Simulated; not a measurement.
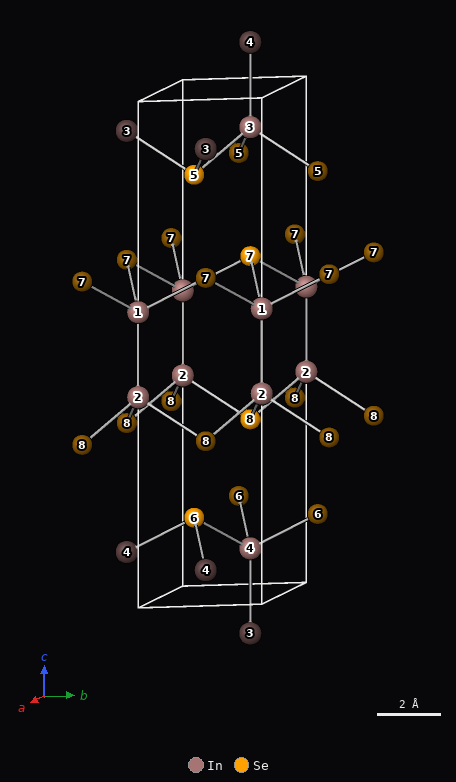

Fig. 1: The structure (ball-and-stick view of the cell of the calculation, seen slightly off an axis; neighbours outside the cell are drawn fainter; atoms are numbered from 1 in the order of the input). Near neighbours in the crystal (not all of them lie inside the picture): In has 1 In at 2.79 Å and 3 Se at 2.66 Å; Se has 3 In at 2.66 Å.

## Band-structure calculation of InSe

InSe (P-6m2, 8 atoms in the cell), computed with DFT r2SCAN, scalar-relativistic, plane waves, PAW, no spin polarisation.

The structure derives from a Materials Project entry. Figures and captions count atoms from 1; the log counts them from 0 in places.

**What the program printed**
```
scf.n_extra_bands = 20 over 58 filled bands (N_el = 116.0): the run solves 78 bands
Engine: dft, x86_64-unknown-linux-gnu
Pseudopotentials: kind: paw
Pseudopotential: In, paw, valence charge 13, recommended cutoff 500 eV (meta_gga), In.paw
Pseudopotential: Se, paw, valence charge 16, recommended cutoff 500 eV (meta_gga), Se.paw
Functional definition: r2SCAN
  parameter k0 = 0.174
  parameter k1 = 0.065
  parameter a1 = 4.9479
  exchange = r2scan_x(k0 = k0, k1 = k1, a1 = a1)
  correlation = r2scan_c
Crystal: 8 atoms, lattice volume = 234.444 Å³
Basis set: ecut = 500 eV, 6007 PW (Γ), exchange–correlation on 120×120×500 points (64 copies of the dense FFT grid, shifted against one another)
Bands: 78, of which v1, the nominal top of the filled ones, is band 58 counted from 1 (57 counted from 0)
Symmetry: 12 space group operations
Space group: P-6m2 (ITA 187), of the structure as read, at distance tolerance 6.2e-5 Å
k-points: 38 of 288 (time reversal used)
Non-local potential: In, projectors of the file, l = 0: 2, l = 1: 2, l = 2: 2, l = 3: 2
Non-local potential: Se, projectors of the file, l = 0: 2, l = 1: 2, l = 2: 3, l = 3: 1
PAW form: soft (Blöchl's): semilocal exchange-correlation on the pseudo side does not see the compensation charge
PAW frozen core: In, regenerated for the run's functional (the file was generated under x = pbe(κ = 0.804, μ = 0.2195149727645171), c = pbe(β = 0.06672455060314922))
PAW frozen core: Se, regenerated for the run's functional (the file was generated under x = pbe(κ = 0.804, μ = 0.2195149727645171), c = pbe(β = 0.06672455060314922))
PAW one-centre angular grid: In, 590 points (default); XC on 289 of its mesh's 2783 points in the sphere
PAW one-centre angular grid: Se, 590 points (default); XC on 160 Gauss nodes
Initial density: superposition of atomic densities (neutral atoms: chi_scale 0, normalization atom), corrected by the library's trained network
Initial wavefunctions: pseudopotential atomic-orbital guess
Functional: x = r2scan, c = r2scan; τ floored in thin density (d = 2e-4 eV/Å³)
SCF iter   1: F=—  HF=-44365.153291 eV  |F-HF|=—  |Δ(HF+E_count)|=         —  Δρ=6.05e-3  dr2=7.03e-2  dr2_τ=2.91e-2  ethr=1.77e-3  ⟨swp⟩=6.1  Hψ=12112  notcnv=0  defer=212
preconditioner: auto → Resta (q_TF=auto, 2.426 Å⁻¹)  ε∞=2.7  [insulator: Δε(μ)=0.699 eV  Ē_g=16.349 eV  σ=0.010 eV  W_gap=1.00  n_scr=66 (ndim 8)  ℏωp=21.1 eV  f_vac=0.081  D(μ)=0.00/eV (n_scr^D=0)  ε∞_Penn≈2.7]
SCF iter   2: F=—  HF=-44365.174339 eV  |F-HF|=—  |Δ(HF+E_count)|=   2.10e-2  Δρ=2.44e-3  dr2=9.50e-3  dr2_τ=5.12e-4  ethr=6.06e-5  ⟨swp⟩=2.4  Hψ=5049  notcnv=0  defer=589
SCF iter   3: F=—  HF=-44365.175092 eV  |F-HF|=—  |Δ(HF+E_count)|=   7.53e-4  Δρ=7.43e-4  dr2=1.24e-3  dr2_τ=4.02e-5  ethr=8.19e-6  ⟨swp⟩=2.8  Hψ=4053  notcnv=0  defer=589
SCF iter   4: F=—  HF=-44365.175265 eV  |F-HF|=—  |Δ(HF+E_count)|=   1.72e-4  Δρ=2.00e-4  dr2=1.49e-4  dr2_τ=5.30e-6  ethr=1.07e-6  ⟨swp⟩=2.2  Hψ=3447  notcnv=0  defer=589
SCF iter   5: F=—  HF=-44365.175273 eV  |F-HF|=—  |Δ(HF+E_count)|=   8.12e-6  Δρ=5.74e-5  dr2=9.87e-6  dr2_τ=2.64e-7  ethr=1.29e-7  ⟨swp⟩=2.2  Hψ=3719  notcnv=0  defer=589
SCF iter   6: F=—  HF=-44365.175319 eV  |F-HF|=—  |Δ(HF+E_count)|=   4.57e-5  Δρ=1.82e-5  dr2=1.34e-6  dr2_τ=2.98e-8  ethr=8.51e-9  ⟨swp⟩=2.0  Hψ=4579  notcnv=0  defer=589
SCF iter   7: F=—  HF=-44365.175319 eV  |F-HF|=—  |Δ(HF+E_count)|=   6.00e-7  Δρ=6.28e-6  dr2=3.34e-7  dr2_τ=8.47e-9  ethr=1.16e-9  ⟨swp⟩=2.0  Hψ=4579  notcnv=0  defer=589
SCF iter   8: F=-44365.175319 eV  HF=-44365.175319 eV  |F-HF|=5.08e-9  |Δ(HF+E_count)|=  9.02e-10  Δρ=2.76e-6  dr2=2.96e-8  dr2_τ=6.58e-10  ethr=8.62e-11  ⟨swp⟩=15.4  Hψ=22572  notcnv=0
SCF 1 converged in 8 iterations: F = -44365.175319 eV  dr2 = 2.96e-8
  greatest PAW one-centre occupation: 1.000 electrons in one spin orbital (limit 2), on the Se atom at site 7 (counted from 0), in its partial waves of l = 2
NSCF: frozen V_eff on 129 k-points
NSCF: frozen V_eff on 74 k-points
SCF converged after 8 iterations
Free energy (F): -44365.175319 eV
Harris-Foulkes:  -44365.175319 eV  (|F-HF|=5.08e-9)
Internal energy: -44365.175319 eV  (E = F + TS)
E sigma→0 (E₀):  -44365.175319 eV
Fermi energy:    7.438048 eV
--- Per-component energies (eV) ---
  E_band       = -1910.274873
  E_kinetic    = 1444.475468
  E_local      = -15764.511401  (includes V_loc(G=0)·N_el)
  E_nonlocal   = -909.612023
  E_hartree    = 7271.271710
  E_xc         = -1195.267600
  E_vxc        = -847.283502  (∫ρ·V_xc dr)
  E_paw        = -24439.383625  (= ΣΔE_a)
  E_vpaw       = -426.130467  (= ΣTr[D̂ρ^β])
  E_aug_tail   = -0.000788  (compensation charges beyond the density's cutoff)
  E_vtau       = 50.249821  (kinetic-family band-sum trace: ∫τ·v_τ [+ j·A + Jᵃ·Aᵃ] dr)
  E_ewald      = -10768.950162
  E_core_change = -3.196898  (= ΣΔE_core)
  E_smearing   = -0.000000  (= −TS)
  E_closure    = 0.000000  (closes the sum)
  Σ components = -44365.175319   (vs F -44365.175319, Δ=0.00e0)
--- Forces (eV/Å), atoms counted from 1 ---
  atom   1  In    -0.00000000     0.00000000     0.13350176
  atom   2  In    -0.00000000     0.00000000    -0.13350176
  atom   3  In    -0.00000000     0.00000000    -0.13693137
  atom   4  In    -0.00000000     0.00000000     0.13693137
  atom   5  Se     0.00000000    -0.00000000     0.26116720
  atom   6  Se     0.00000000    -0.00000000    -0.26116720
  atom   7  Se     0.00000000    -0.00000000    -0.25971279
  atom   8  Se     0.00000000    -0.00000000     0.25971279
  max |Σ_I F_I| component: 1.11e-16 eV/Å
--- Stress (GPa, compression-positive) ---
        0.041226      -0.000000       0.000000
       -0.000000       0.041226       0.000000
        0.000000       0.000000       0.266971
  P = ⅓ Tr σ = 0.1165 GPa (1.165 kbar)
--- Band table (eV; the first three rows and the last of 38) ---
  k-point 0: bands = ["-41.1888", "-41.1888", "-41.1888", "-41.1888", "-41.1881", "-41.1881", "-41.1881", "-41.1881", "-41.1625", "-41.1625", "-41.1625", "-41.1625", "-41.1621", "-41.1621", "-41.1621", "-41.1621", "-41.1519", "-41.1519", "-41.1513", "-41.1513", "-8.3177", "-8.3106", "-8.1239", "-8.1239", "-8.1169", "-8.1169", "-8.0355", "-8.0355", "-8.0288", "-8.0288", "-8.0251", "-8.0251", "-8.0180", "-8.0180", "-7.8365", "-7.8365", "-7.8292", "-7.8292", "-7.8155", "-7.8052", "-6.9417", "-6.8019", "-6.6127", "-6.4611", "0.5585", "0.9603", "2.6588", "3.7081", "5.4852", "5.5603", "5.5603", "5.6321", "5.6321", "5.7715", "5.7715", "5.8518", "5.8518", "7.0800", "7.7961", "9.1172", "9.5506", "9.6246", "11.5628", "11.5628", "11.6607", "11.6607", "12.6298", "12.9199", "12.9199", "13.0750", "13.0750", "13.3022", "15.0585", "15.4186", "16.1502", "16.1502", "16.3124", "16.5160"]
  k-point 1: bands = ["-41.1888", "-41.1888", "-41.1888", "-41.1888", "-41.1881", "-41.1881", "-41.1881", "-41.1881", "-41.1625", "-41.1625", "-41.1625", "-41.1625", "-41.1621", "-41.1621", "-41.1621", "-41.1621", "-41.1519", "-41.1519", "-41.1513", "-41.1513", "-8.3177", "-8.3106", "-8.1239", "-8.1239", "-8.1169", "-8.1169", "-8.0355", "-8.0355", "-8.0288", "-8.0288", "-8.0251", "-8.0251", "-8.0180", "-8.0180", "-7.8365", "-7.8365", "-7.8292", "-7.8292", "-7.8133", "-7.8076", "-6.8873", "-6.8856", "-6.5225", "-6.5220", "0.7301", "0.7342", "3.1393", "3.1460", "5.5885", "5.5885", "5.5910", "5.5910", "5.8166", "5.8166", "5.8196", "5.8196", "6.1719", "6.2095", "8.5394", "8.6224", "9.5959", "9.6293", "11.6047", "11.6047", "11.6148", "11.6148", "12.9273", "12.9879", "12.9916", "12.9916", "13.0048", "13.0048", "15.2139", "15.3047", "16.1920", "16.3224", "16.3224", "16.3551"]
  k-point 2: bands = ["-41.1888", "-41.1888", "-41.1888", "-41.1888", "-41.1881", "-41.1881", "-41.1881", "-41.1881", "-41.1625", "-41.1625", "-41.1625", "-41.1625", "-41.1621", "-41.1621", "-41.1621", "-41.1621", "-41.1518", "-41.1518", "-41.1513", "-41.1513", "-8.3175", "-8.3104", "-8.1496", "-8.1415", "-8.1227", "-8.1157", "-8.0660", "-8.0579", "-8.0305", "-8.0270", "-8.0238", "-8.0217", "-8.0199", "-8.0146", "-7.8603", "-7.8521", "-7.8371", "-7.8299", "-7.7813", "-7.7746", "-6.8631", "-6.7285", "-6.5433", "-6.3962", "0.6117", "0.9819", "2.6991", "3.5675", "5.0766", "5.2463", "5.3010", "5.4611", "5.5044", "5.5423", "5.6970", "5.7882", "5.8282", "7.0266", "8.2772", "9.2684", "9.9172", "9.9463", "11.2250", "11.2824", "11.6220", "11.7417", "12.4756", "12.7668", "12.8573", "13.0550", "13.2541", "13.4686", "15.0491", "15.4301", "15.7681", "15.9358", "15.9680", "16.2561"]
  k-point 37: bands = ["-41.1886", "-41.1886", "-41.1886", "-41.1886", "-41.1879", "-41.1879", "-41.1879", "-41.1879", "-41.1626", "-41.1626", "-41.1625", "-41.1625", "-41.1622", "-41.1622", "-41.1621", "-41.1621", "-41.1517", "-41.1517", "-41.1511", "-41.1511", "-8.4364", "-8.4311", "-8.3372", "-8.3324", "-8.2561", "-8.2486", "-8.1427", "-8.1354", "-8.0251", "-8.0181", "-7.9855", "-7.9785", "-7.9741", "-7.9673", "-7.8722", "-7.8720", "-7.8650", "-7.8648", "-7.6646", "-7.6573", "-5.4556", "-5.4554", "-5.3878", "-5.3874", "0.7226", "0.7289", "1.5301", "1.5443", "2.9795", "3.0601", "3.2354", "3.3412", "4.4025", "4.5101", "4.5216", "4.8946", "5.1135", "5.4594", "8.8500", "9.1087", "9.6307", "9.8633", "10.4654", "10.7765", "11.5581", "12.0408", "13.0965", "13.1636", "14.0649", "14.1585", "14.2682", "14.6173", "14.7487", "15.7211", "15.7381", "15.8073", "16.4222", "16.6408"]
--- Löwdin populations: 8 sites ---
  site symbol       q [e]
     0     In     12.7230
     1     In     12.7230
     2     In     12.7227
     3     In     12.7227
     4     Se     16.2254
     5     Se     16.2254
     6     Se     16.2192
     7     Se     16.2192
  spilling = 0.001892 (of n_electrons = 116.000000)
--- Bader charges: 8 sites ---
  site symbol  charge [e]  shift [e]
     0     In      0.7627     0.0019
     1     In      0.7627     0.0019
     2     In      0.7645     0.0019
     3     In      0.7645     0.0019
     4     Se     -0.7631     0.0019
     5     Se     -0.7631     0.0019
     6     Se     -0.7642     0.0019
     7     Se     -0.7642     0.0019
  estimated error of the sums over rays = 1.9e-4 e
```

**File bader_charges.tsv**
```
# site	symbol	x_ang	y_ang	z_ang	partial_charge_e	electrons	volume_ang3	relative_density_drop	shared_charge_e	partial_wave_shift_e
# quadrature_error_electrons = 1.9e-4
0	In	0.0000	0.0000	9.7078	0.76272	48.23728	24.98	-	0.76272	0.00191
1	In	0.0000	0.0000	6.9145	0.76273	48.23727	24.98	-	0.76273	0.00191
2	In	0.0000	2.3300	15.2258	0.76454	48.23546	24.86	-	0.76454	0.00190
3	In	0.0000	2.3300	1.3966	0.76453	48.23547	24.86	-	0.76453	0.00190
4	Se	2.0178	1.1650	13.9405	-0.76306	34.76306	33.81	-	-0.76306	0.00190
5	Se	2.0178	1.1650	2.6819	-0.76306	34.76306	33.81	-	-0.76306	0.00190
6	Se	0.0000	2.3300	10.9917	-0.76419	34.76419	33.57	-	-0.76419	0.00191
7	Se	0.0000	2.3300	5.6306	-0.76420	34.76420	33.57	-	-0.76420	0.00191
```

**File populations.tsv**
```
# site	symbol	l	j	q
# orbitals = lowdin
# n_electrons = 116.000000
# spilling = 0.001892
0	In	0_5S	-	1.104857
0	In	1_5P	-	1.631379
0	In	2_4D	-	9.986724
1	In	0_5S	-	1.104857
1	In	1_5P	-	1.631379
1	In	2_4D	-	9.986724
2	In	0_5S	-	1.104112
2	In	1_5P	-	1.631790
2	In	2_4D	-	9.986797
3	In	0_5S	-	1.104112
3	In	1_5P	-	1.631790
3	In	2_4D	-	9.986797
4	Se	0_4S	-	1.746213
4	Se	1_4P	-	4.479519
4	Se	2_3D	-	9.999645
5	Se	0_4S	-	1.746213
5	Se	1_4P	-	4.479519
5	Se	2_3D	-	9.999645
6	Se	0_4S	-	1.744217
6	Se	1_4P	-	4.475306
6	Se	2_3D	-	9.999703
7	Se	0_4S	-	1.744217
7	Se	1_4P	-	4.475306
7	Se	2_3D	-	9.999703
```

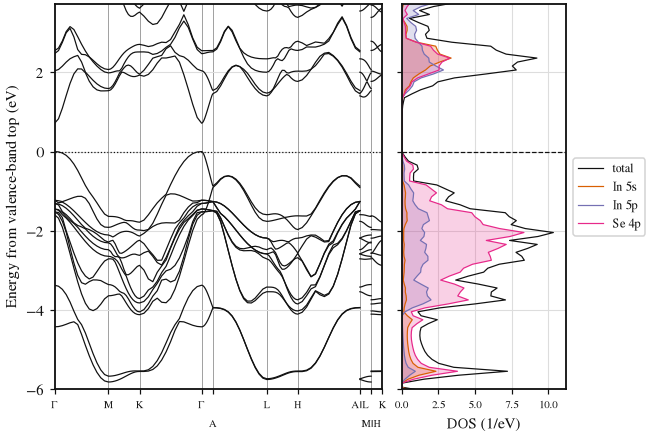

Fig. 2: Band structure along Γ–M–K–Γ–A–L–H–A|L–M|H–K and density of states (projected on Löwdin-orthogonalised atomic shells), with energies from the valence-band top. There is a gap of 0.72 eV on this path, direct, at Γ.

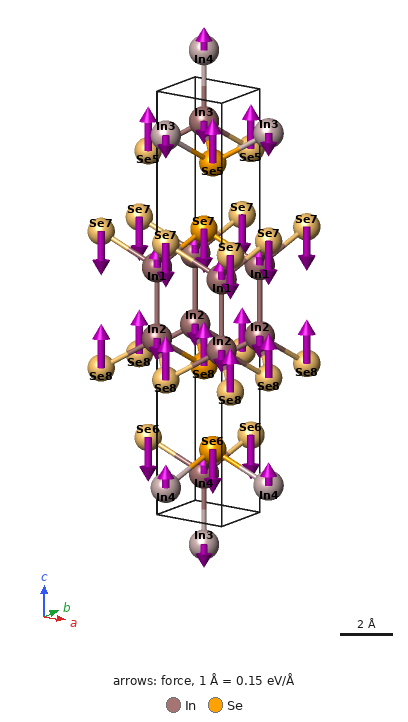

Fig. 3: Forces on the atoms as pink arrows (ball-and-stick view of the cell of the calculation, seen slightly off an axis; neighbours outside the cell are drawn fainter; atoms are numbered from 1 in the order of the input). The largest act on all 4 Se atoms (0.26 eV/Å); In3, In4 (0.14 eV/Å); In1, In2 (0.13 eV/Å). The geometry is not a stationary point of this energy.

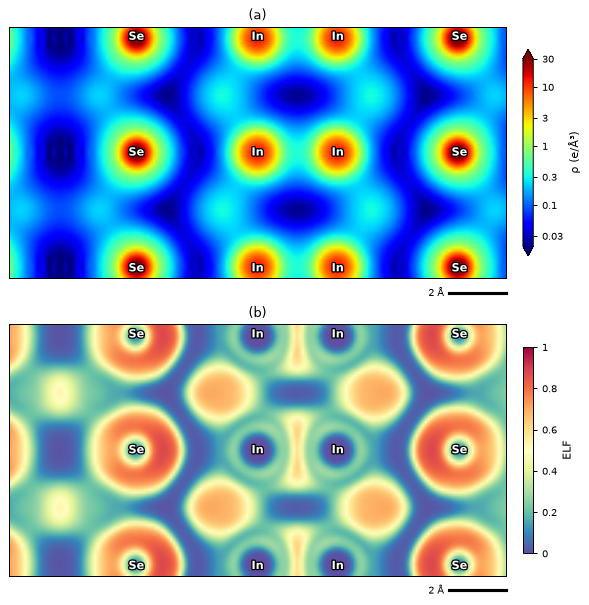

Fig. 4: (a) valence pseudo-density; (b) ELF on the (11̄0) plane of the conventional cell. In–In (2.79 Å): ρ is about 0.35 e/Å³ halfway; the ELF is about 0.60 at the midpoint. Away from the nuclei the density in this plane falls to 0.004 e/Å³ at its lowest. In a PAW calculation such maps are meaningful between the atoms, not at the nuclei.

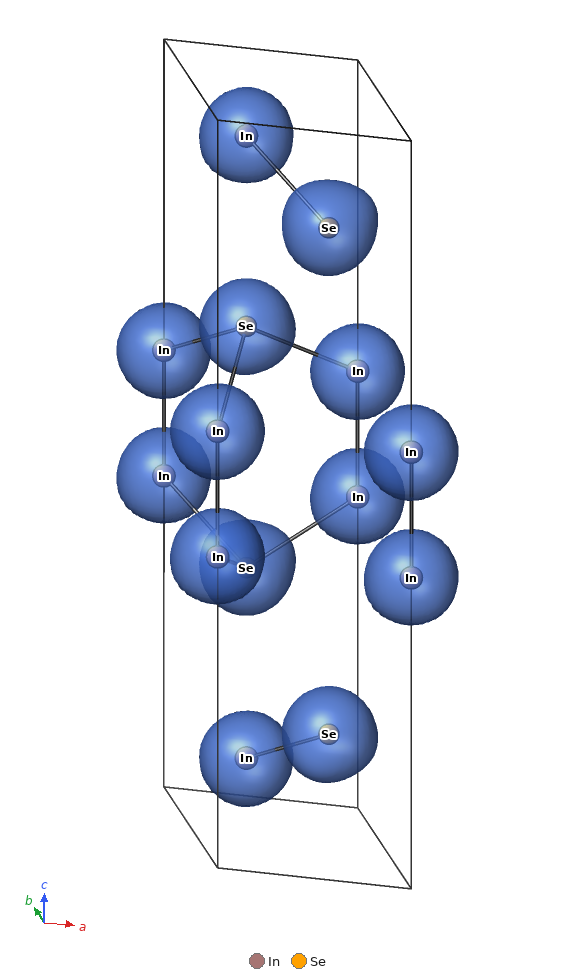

Fig. 5: Isosurface of the valence pseudo-density at 0.6 e/Å³ (blue), seen at an oblique angle. Sticks mark near contacts. The outline is the cell set on symmetry axes. At this value the density breaks into separate islands; it holds about 75 % of the electrons treated as valence (semicore included). It is pinched off along the In–Se (2.66 Å) and In–In (2.79 Å) contacts. On the grid the lowest density along these lines, outside the cores, is 0.38 e/Å³ (In–Se, 2.66 Å) and 0.34 e/Å³ (In–In, 2.79 Å).

This output came from the following input.

**The input**
```yaml
crystal:
  lattice:
    - [4.0355976621, 0.0, 0.0]
    - [-2.0177988311, 3.4949300948, 0.0]
    - [0.0, 0.0, 16.622361579]
  atoms:
    - { symbol: In, position: [0.0, 0.0, 0.5840230059] }
    - { symbol: In, position: [0.0, 0.0, 0.4159769941] }
    - { symbol: In, position: [0.3333333333, 0.6666666667, 0.9159831805] }
    - { symbol: In, position: [0.3333333333, 0.6666666667, 0.0840168195] }
    - { symbol: Se, position: [0.6666666667, 0.3333333333, 0.8386571915] }
    - { symbol: Se, position: [0.6666666667, 0.3333333333, 0.1613428085] }
    - { symbol: Se, position: [0.3333333333, 0.6666666667, 0.6612619172] }
    - { symbol: Se, position: [0.3333333333, 0.6666666667, 0.3387380828] }
basis:
  ecutwfc: 500
kpoints:
  mp_grid: { grid: [12, 12, 2] }
  band_path:
    path:
      - [[0.0, 0.0, 0.0], [0.5, 0.0, 0.0], [0.33333333, 0.33333333, 0.0], [0.0, 0.0, 0.0], [0.0, 0.0, 0.5], [0.5, 0.0, 0.5], [0.33333333, 0.33333333, 0.5], [0.0, 0.0, 0.5]]
      - [[0.5, 0.0, 0.5], [0.5, 0.0, 0.0]]
      - [[0.33333333, 0.33333333, 0.5], [0.33333333, 0.33333333, 0.0]]
    npoints: 14
hamiltonian:
  xc: r2scan
scf:
  occupations: { method: gaussian, width: 0.01 }
  n_extra_bands: 20
output:
  forces: true
  stress: true
  eigenvalues: true
  populations: true
  dos: { projected: true, de: 0.02, nscf_kmesh: { grid: [18, 18, 3] } }
  bader: true
  write_density: true
  write_potential: true
  elf: true
  volumetric_format: npy
```

Launch command:
```bash
dft run input.yaml --threads 4 --pin off --max-ram 10240MiB --backend cpu --events-out ev --progress --plain --runs-dir out
```

**Key numbers**

| quantity | value |
| --- | --- |
| outcome | converged |
| space group (tolerance 0.01 Å) | P-6m2 (187) |
| electrons treated | 116 |
| free energy | −44365.1753 eV |
| Fermi energy | 7.438 eV |
| gap on the k-point mesh | 0.72 eV |
| gap on the band path | 0.72 eV |
| pressure | 0.12 GPa |
| largest force (length of the vector) | 0.261 eV/Å |
| hardware | 4 threads of Intel Xeon @ 2.70GHz, 189 GiB of memory available, shared host |
| wall time | 2.5 min (CPU time 9.9 min) |
| peak memory | 2.4 GiB |
